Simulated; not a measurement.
A series of calculations on Al$_{16}$BN$_{16}$

Part 1: Relaxation

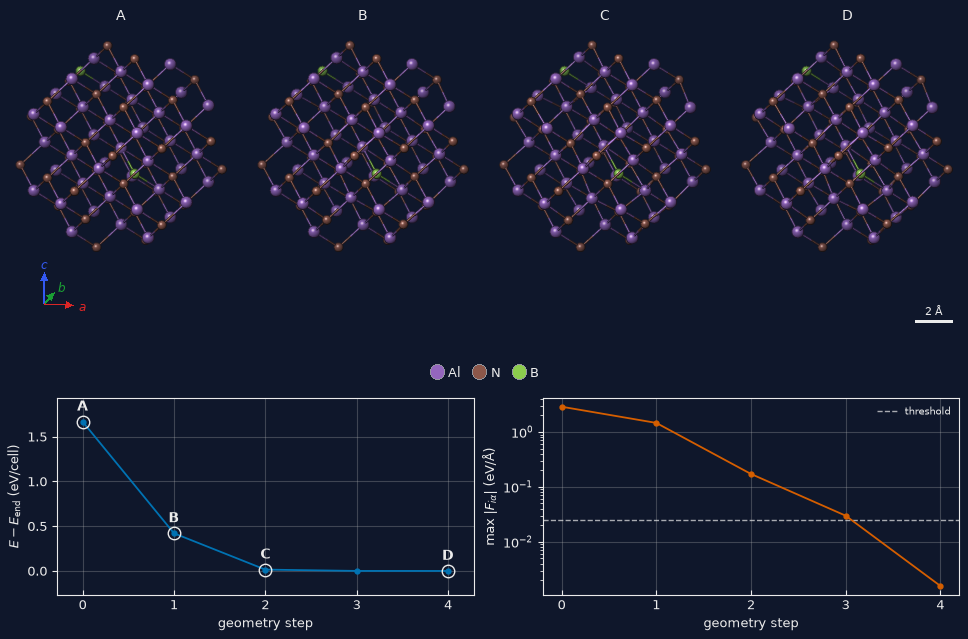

Frames of a relaxation of a defect cell of composition Al16BN16 (coarse preliminary run), marked on the history of the run. A ball-and-stick model of the atoms within 5.8 Å of the atom that moves most (axes of the conventional cell (2 times the calculation's cell) (origin shifted)), seen slightly off an axis. Lengths and directions refer to the drawn axes.

Case: B interstitial, charge +0, atoms relaxed at the host's cell.

Method: DFT PBE, scalar-relativistic, plane waves, PAW.

Input file:
```yaml
crystal:
  lattice:
    - [-4.4031742003, 4.4031742003, 4.4031742003]
    - [4.4031742003, -4.4031742003, 4.4031742003]
    - [4.4031742003, 4.4031742003, -4.4031742003]
  atoms:
    - { symbol: Al, position: [0.5, 0.0, 0.5] }
    - { symbol: Al, position: [0.5, 0.25, 0.25], spin: 0.091 }
    - { symbol: Al, position: [0.5, 0.5, 0.0] }
    - { symbol: Al, position: [0.75, 0.75, 0.5] }
    - { symbol: Al, position: [0.5, 0.75, 0.75] }
    - { symbol: Al, position: [0.75, 0.0, 0.25] }
    - { symbol: Al, position: [0.75, 0.25, 0.0] }
    - { symbol: Al, position: [0.0, 0.5, 0.5] }
    - { symbol: Al, position: [0.75, 0.5, 0.75] }
    - { symbol: Al, position: [0.0, 0.75, 0.25] }
    - { symbol: Al, position: [0.0, 0.0, 0.0], spin: 0.091 }
    - { symbol: Al, position: [0.25, 0.25, 0.5], spin: 0.091 }
    - { symbol: Al, position: [0.0, 0.25, 0.75] }
    - { symbol: Al, position: [0.25, 0.5, 0.25], spin: 0.091 }
    - { symbol: Al, position: [0.25, 0.75, 0.0] }
    - { symbol: Al, position: [0.25, 0.0, 0.75] }
    - { symbol: "N", position: [0.75, 1.0, 0.5] }
    - { symbol: "N", position: [0.75, 0.25, 0.25] }
    - { symbol: "N", position: [0.75, 0.5, 0.0] }
    - { symbol: "N", position: [1.0, 0.75, 0.5] }
    - { symbol: "N", position: [0.75, 0.75, 0.75] }
    - { symbol: "N", position: [1.0, 1.0, 0.25], spin: 0.091 }
    - { symbol: "N", position: [0.0, 0.25, 0.0], spin: 0.091 }
    - { symbol: "N", position: [0.25, 0.5, 0.5], spin: 0.091 }
    - { symbol: "N", position: [0.0, 0.5, 0.75] }
    - { symbol: "N", position: [0.25, 0.75, 0.25] }
    - { symbol: "N", position: [0.25, 0.0, 0.0], spin: 0.091 }
    - { symbol: "N", position: [0.5, 0.25, 0.5], spin: 0.091 }
    - { symbol: "N", position: [0.25, 0.25, 0.75] }
    - { symbol: "N", position: [0.5, 0.5, 0.25], spin: 0.091 }
    - { symbol: "N", position: [0.5, 0.75, 0.0] }
    - { symbol: "N", position: [0.5, 0.0, 0.75] }
    - { symbol: B, position: [0.25, 0.25, 0.25], spin: 0.091 }
  host:
    lattice:
      - [0.0, 2.2015871002, 2.2015871002]
      - [2.2015871002, 0.0, 2.2015871002]
      - [2.2015871002, 2.2015871002, 0.0]
    atoms:
      - { symbol: Al, position: [0.0, 0.0, 0.0] }
      - { symbol: "N", position: [0.75, 0.75, 0.75] }
basis:
  ecutwfc: 420
  xc_grid: 2
kpoints:
  mp_grid: { grid: [1, 1, 1], shift: [0.0, 0.0, 0.0] }
hamiltonian:
  xc: pbe
scf:
  occupations: { method: gaussian, width: 0.01 }
output:
  forces: true
  stress: false
  eigenvalues: true
  populations: true
  charged_corrections:
    defect_position: [0.25, 0.25, 0.25]
    epsilon: [[8.6591, 0.0, 0.0], [0.0, 8.6591, 0.0], [0.0, 0.0, 8.6591]]
magnetization:
  spin_polarized: true
relax:
  adjacent_minimum: "off"
  f_tol: 0.025
  max_steps: 45
```

Run as
```bash
dft run input.yaml --threads 4 --pin off --max-ram 8192MiB --backend cpu --events-out ev --progress --plain --runs-dir out
```

Question: Describe the path.

Answer: The largest moves, 0.17 Å, are those of Al2, Al11, Al12 and Al14. Al2 goes along [−1 1 1]. Largest moves by element: Al 0.17 Å, N 0.09 Å. B stays in place. The cell stays as it was. Near-neighbour distances that change, for instance: Al11–B33 1.907 → 2.081 Å, Al11–N21 1.907 → 1.822 Å, Al11–N22 1.907 → 1.960 Å, Al10–N19 1.907 → 1.899 Å. Among the angles between lasting bonds that change: Al2–N27–Al11 109.5° → 120.1°, N22–Al12–N24 109.5° → 103.6°, N22–Al12–B33 70.5° → 65.2°. Over 4 geometry steps the energy falls by 1.669 eV per cell of the calculation. The largest force component goes from 2.9 to 0.0016 eV/Å. The program noted that the starting moments weren't kept. The run took 5 s on 4 threads of Intel(R) Xeon(R) 6975P-C (Granite Rapids), with other jobs on the host, peak memory 0.64 GiB. From step 0 to 1: Al atoms move most (0.08 Å), energy −1.248 eV per cell of the calculation. From step 1 to 2: Al atoms move most (0.08 Å), energy −0.406 eV per cell of the calculation. From step 2 to 4: energy −14.9 meV per cell of the calculation.

| step | E − E(0), meV/atom | largest force component, eV/Å |
| --- | --- | --- |
| 0 | 0.00 | 2.8841 |
| 1 | -37.81 | 1.4631 |
| 2 | -50.12 | 0.1723 |
| 3 | -50.56 | 0.0300 |
| 4 | -50.57 | 0.0016 |

Limits of the set-up: the k-point mesh may be coarse for a cell with partly filled bands; the periodic images lie only 7.6 Å apart, so the values are limited by the cell's size.

Part 2: Relaxation

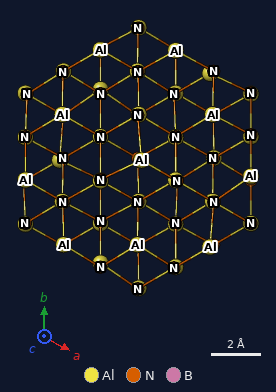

Starting structure of a defect cell of composition Al$_{16}$BN$_{16}$ (cell charge +2) (coarse preliminary run). The picture is a ball-and-stick view of the atoms within 5.8 Å of the atom that moves most (axes of the cell of the calculation), seen along the c axis.

Case: B interstitial, charge +2, atoms relaxed at the host's cell.

The calculation used an electronic-structure code, DFT PBE, scalar-relativistic, plane waves, PAW.

The input:
```yaml
crystal:
  lattice:
    - [-4.4031742003, 4.4031742003, 4.4031742003]
    - [4.4031742003, -4.4031742003, 4.4031742003]
    - [4.4031742003, 4.4031742003, -4.4031742003]
  atoms:
    - { symbol: Al, position: [0.5045546631, 0.0045947746, 0.5045546631] }
    - { symbol: Al, position: [0.521938799, 0.25, 0.25], spin: 0.091 }
    - { symbol: Al, position: [0.5045546631, 0.5045546631, 0.0045947746] }
    - { symbol: Al, position: [0.7499598885, 0.7499598885, 0.4954052254] }
    - { symbol: Al, position: [0.4954052254, 0.7499598885, 0.7499598885] }
    - { symbol: Al, position: [0.7500401115, -0.0045546631, 0.25] }
    - { symbol: Al, position: [0.7500401115, 0.25, -0.0045546631] }
    - { symbol: Al, position: [0.0045947746, 0.5045546631, 0.5045546631] }
    - { symbol: Al, position: [0.7499598885, 0.4954052254, 0.7499598885] }
    - { symbol: Al, position: [-0.0045546631, 0.7500401115, 0.25] }
    - { symbol: Al, position: [-0.021938799, -0.021938799, -0.021938799], spin: 0.091 }
    - { symbol: Al, position: [0.25, 0.25, 0.521938799], spin: 0.091 }
    - { symbol: Al, position: [-0.0045546631, 0.25, 0.7500401115] }
    - { symbol: Al, position: [0.25, 0.521938799, 0.25], spin: 0.091 }
    - { symbol: Al, position: [0.25, 0.7500401115, -0.0045546631] }
    - { symbol: Al, position: [0.25, -0.0045546631, 0.7500401115] }
    - { symbol: "N", position: [0.75, 1.0, 0.5] }
    - { symbol: "N", position: [0.7613634216, 0.25, 0.25] }
    - { symbol: "N", position: [0.75, 0.5, 0.0] }
    - { symbol: "N", position: [1.0, 0.75, 0.5] }
    - { symbol: "N", position: [0.7386365784, 0.7386365784, 0.7386365784] }
    - { symbol: "N", position: [1.0027224771, 1.0027224771, 0.25], spin: 0.091 }
    - { symbol: "N", position: [0.0027224771, 0.25, 0.0027224771], spin: 0.091 }
    - { symbol: "N", position: [0.25, 0.4972775229, 0.4972775229], spin: 0.091 }
    - { symbol: "N", position: [0.0, 0.5, 0.75] }
    - { symbol: "N", position: [0.25, 0.7613634216, 0.25] }
    - { symbol: "N", position: [0.25, 0.0027224771, 0.0027224771], spin: 0.091 }
    - { symbol: "N", position: [0.4972775229, 0.25, 0.4972775229], spin: 0.091 }
    - { symbol: "N", position: [0.25, 0.25, 0.7613634216] }
    - { symbol: "N", position: [0.4972775229, 0.4972775229, 0.25], spin: 0.091 }
    - { symbol: "N", position: [0.5, 0.75, 0.0] }
    - { symbol: "N", position: [0.5, 0.0, 0.75] }
    - { symbol: B, position: [0.25, 0.25, 0.25], spin: 0.091 }
  host:
    lattice:
      - [0.0, 2.2015871002, 2.2015871002]
      - [2.2015871002, 0.0, 2.2015871002]
      - [2.2015871002, 2.2015871002, 0.0]
    atoms:
      - { symbol: Al, position: [0.0, 0.0, 0.0] }
      - { symbol: "N", position: [0.75, 0.75, 0.75] }
total_charge: 2
basis:
  ecutwfc: 420
  xc_grid: 2
kpoints:
  mp_grid: { grid: [1, 1, 1], shift: [0.0, 0.0, 0.0] }
hamiltonian:
  xc: pbe
scf:
  occupations: { method: gaussian, width: 0.01 }
output:
  forces: true
  stress: false
  eigenvalues: true
  populations: true
  charged_corrections:
    defect_position: [0.25, 0.25, 0.25]
    epsilon: [[8.6591, 0.0, 0.0], [0.0, 8.6591, 0.0], [0.0, 0.0, 8.6591]]
magnetization:
  spin_polarized: true
relax:
  adjacent_minimum: "off"
  f_tol: 0.025
  max_steps: 45
```

Run as
```bash
dft run input.yaml --threads 4 --pin off --max-ram 8192MiB --backend cpu --events-out ev --progress --plain --runs-dir out
```

> Predict the outcome.

The largest moves, 0.079 Å, are those of N22, N23, N24, N27, N28 and N30. N28 goes along [−1 0 −1]. Largest moves by element: N 0.079 Å, Al 0.032 Å. B stays in place. The lattice vectors keep their values. Near-neighbour distances that change, for instance: Al10–N22 1.909 → 1.949 Å, Al11–B33 2.074 → 2.106 Å, Al11–N22 1.957 → 1.933 Å, Al11–N21 1.826 → 1.806 Å. Among the angles between lasting bonds that change: Al2–N28–Al12 119.9° → 125.7°, N23–Al14–N24 103.8° → 100.3°, N23–Al14–N26 114.7° → 117.6°. After 3 geometry steps the energy has fallen by 0.351 eV per cell of the calculation. Largest force component: 1.1 eV/Å at the start, 0.0057 eV/Å at the end. Cost: 4.2 s on 4 threads of Intel(R) Xeon(R) 6975P-C (Granite Rapids), with other jobs on the host, peak memory 0.65 GiB.

The end point in the same view:

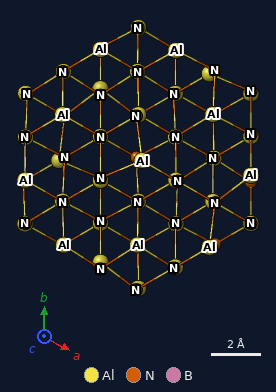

Limits of the set-up: the periodic images lie only 7.6 Å apart, so the values are limited by the cell's size; the cell is charged, on a uniform background, and energies carry no finite-size correction.

Part 3: Defect

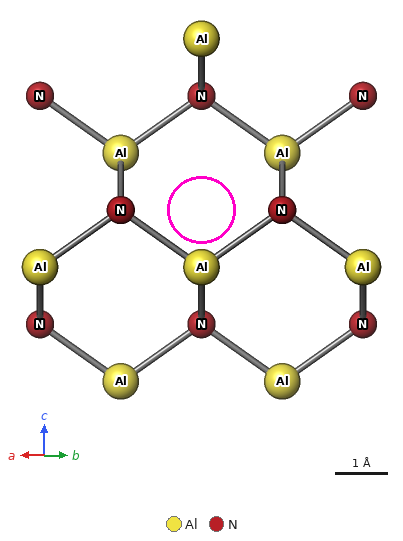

Perfect AlN. Style: ball-and-stick. Shown: the atoms within 4.6 Å of one point, in a slice 4.2 Å thick across the line of sight, along [110].

Theory: DFT PBE, scalar-relativistic, plane waves, PAW. Settings: plane-wave cutoff 420 eV; k-point mesh 1 × 1 × 1; occupations gaussian; smearing width 0.01 eV; no spin polarisation. The cell is small and the k-mesh coarse, so the numbers are rough. A uniform background neutralises the charged cell. The axes drawn are those of the host's conventional cell.

An extra boron atom is put between the host's atoms (an interstitial) at the ringed place, in charge state +1. The supercell has 32 sites, and the atoms are relaxed at the host's cell.

How do the neighbours respond?

Answer. The B atom starts with 4 Al at 1.91 Å, 6 N at 2.20 Å around its place and ends with 4 Al at 2.07 Å, 6 N at 2.18 Å. Of the host's atoms, an aluminium atom moves furthest from its site, by 0.17 Å.

The relaxed defect, seen from the same direction:

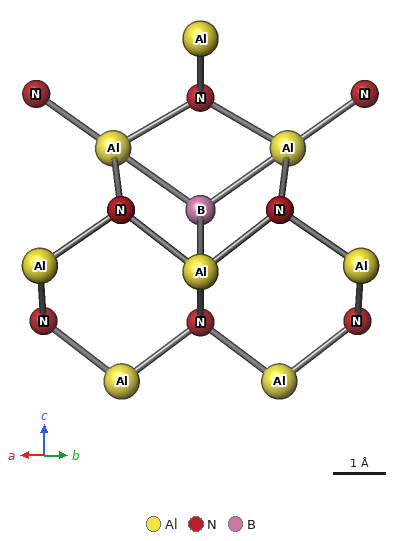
